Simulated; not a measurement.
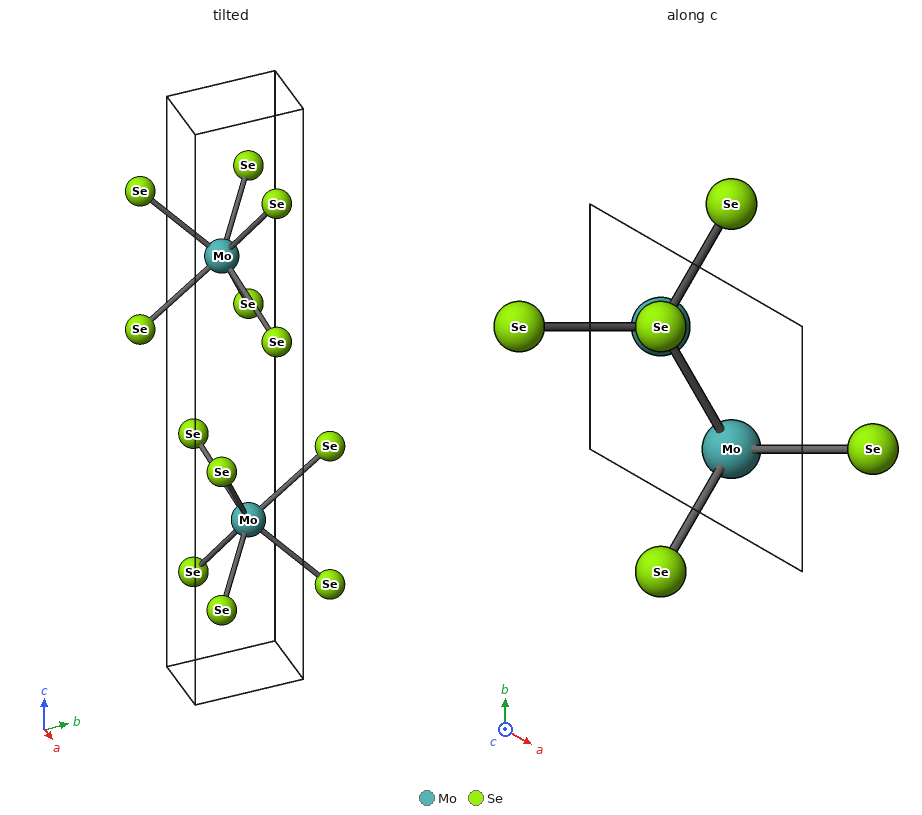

The image is a ball-and-stick drawing of a crystal, viewed slightly off an axis and along the c axis. The edges of the conventional unit cell are marked. Some neighbours outside the box are added. Cell: a = 3.32 Å, b = 3.32 Å, c = 13.64 Å, α = 90.00°, β = 90.00°, γ = 120.00°.

The initial geometry was a structure as deposited in the Crystallography Open Database. Earlier steps of the study may have refined or changed the cell and positions. It went into a calculation with the program.

> In words:

Formula: MoSe$_{2}$. The symmetry is that of P6_3/mmc (No. 194), on a primitive hexagonal lattice. The arrangement is known as 2H molybdenite (MoS₂) type. Counting shared atoms by their share gives 2 Mo, 4 Se, or 6 atoms. Each Mo atom is coordinated by six Se in a trigonal prismatic arrangement at about 2.5 Å. The coordination shell of Se holds three Mo in a trigonal pyramidal arrangement at about 2.5 Å. Some metal-metal contacts may not be counted. The contacts within bonding distance build MoSe2 layers parallel to (001).

Results below were computed with an electronic-structure code, DFT r2SCAN, scalar-relativistic, plane waves, PAW; the settings were E_cut = 500 eV, the zone sampled with 12×12×2 points, Gaussian smearing of 0.02 eV, no spin polarisation.

> Is it conducting or gapped at this level?

A semiconductor at this level, with a gap of 1.20 eV, indirect.

> What net charge does each kind of atom have (Bader)?

Mo +1.07 e; Se -0.54 e.

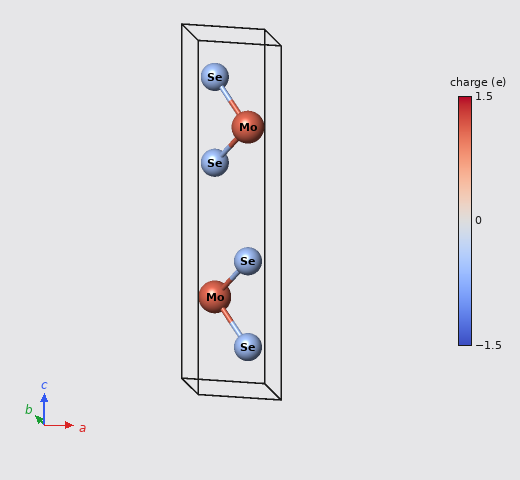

The atoms coloured by those charges. The run's cell of 6 atoms is drawn.

> Has the structure come to rest?

Yes. All forces vanish to within 0.01 eV/Å. The pressure is 0.0 GPa, close to zero.

Time and hardware: the r2SCAN single point behind this (6 atoms in its input) needed 69 s of wall time on 2 threads of Arm Neoverse V2, with a peak memory of 1.1 GiB. Command: `dft run input.yaml --threads 2 --pin off --max-ram 5120MiB --backend cpu --events-out ev --progress --plain --runs-dir out`. The host was shared, and the program was a development build.
